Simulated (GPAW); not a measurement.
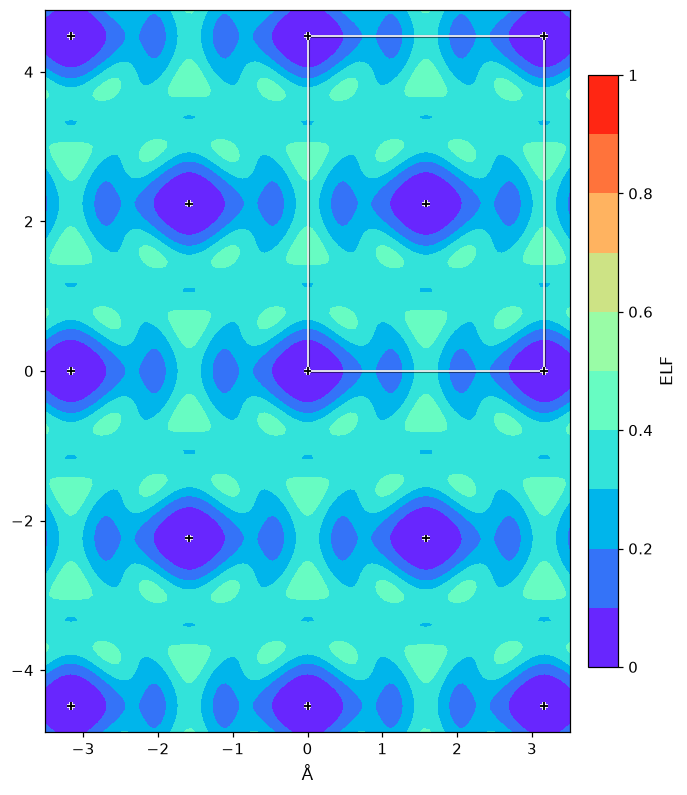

The ELF on a plane through atoms (crosses mark nuclei in the plane).

These are results of GPAW 26.7.0, Kohn-Sham DFT of a periodic cell, BLYP, PAW data sets made by gpaw-setup for the functional, not measurements.

Candidates:
A. W, a = 3.16 Å, b = 3.16 Å, c = 3.16 Å, α = 90.00°, β = 90.00°, γ = 90.00°. Space group Im-3m; computed pressure about 14 GPa in this cell.
B. SnSb, a = 4.31 Å, b = 4.31 Å, c = 10.72 Å, α = 90.00°, β = 90.00°, γ = 120.00°. Space group R-3m; computed pressure about 6 GPa in this cell.

Q: Which system is this?

A: Candidate A: W on the (011̄) plane of the conventional cell, which holds W. W–W (2.74 Å): the ELF is about 0.35 at the midpoint.

Of two timed runs behind this (BLYP band structure), the shorter took 13 s of wall time and the longer 80 s, on one thread of Arm Neoverse V2. The hosts were shared, so the times are rough.
